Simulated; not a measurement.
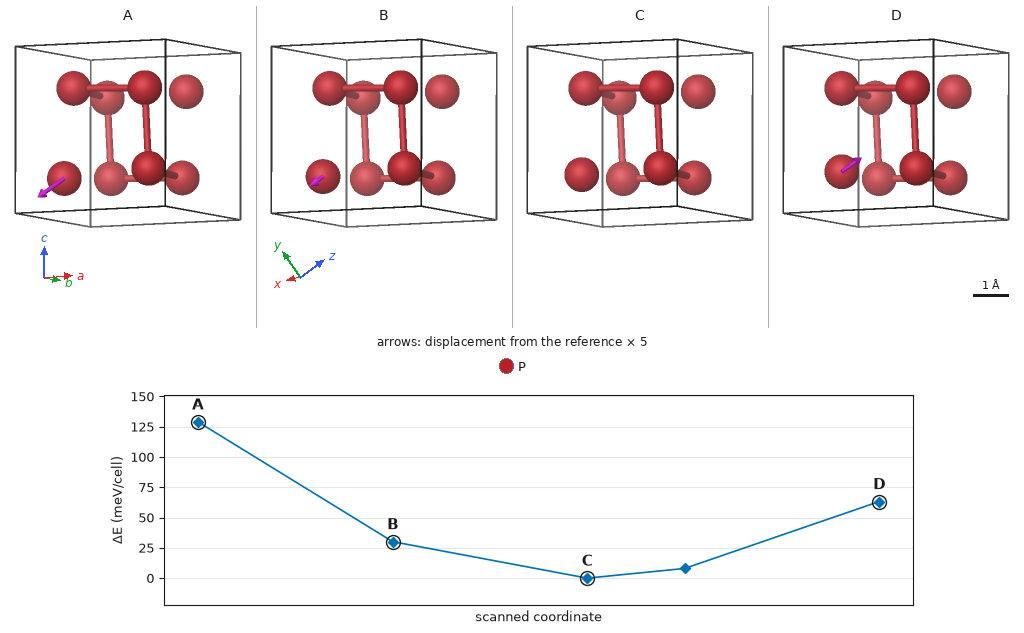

A scan of a crystal of P (R-3m) along one coordinate. The picture is a ball-and-stick view of the cell of the calculation, seen from a free direction. Purple arrows: displacements from the reference.

These are results of DFT PBEsol+D3(BJ), scalar-relativistic, plane waves, PAW, not measurements. Settings: plane-wave cutoff 420 eV; k-point mesh 12 × 12 × 12; occupations gaussian; smearing width 0.15 eV; no spin polarisation. Energies (free energies at the smearing named) are counted from the relaxed crystal.

Q: Which coordinate changes from frame to frame?

A: A P atom (one in each cell of 8 atoms) is moved along Cartesian [0 0 1], all else fixed. In the frames the displacement is −0.20 Å (A), −0.10 Å (B), 0.00 Å (C), 0.15 Å (D). Of the computed points the lowest is at the displacement 0.00 Å, 0.0 meV/cell. A fit over the points gives a curvature at zero of about 5.9 eV/Å². At the highest point the shortest interatomic distance is 2.22 Å, against 2.32 Å in the reference. The distortion takes the space group from R-3m to R3m.

Run times: 5 of the runs behind this (PBEsol+D3(BJ) single point; inputs of 8 atoms) took 11 to 18 s of wall time each (median 16 s), on one thread of AMD EPYC 9R45 (Zen 5). The hosts were shared, so the times are rough. The program was a development build.
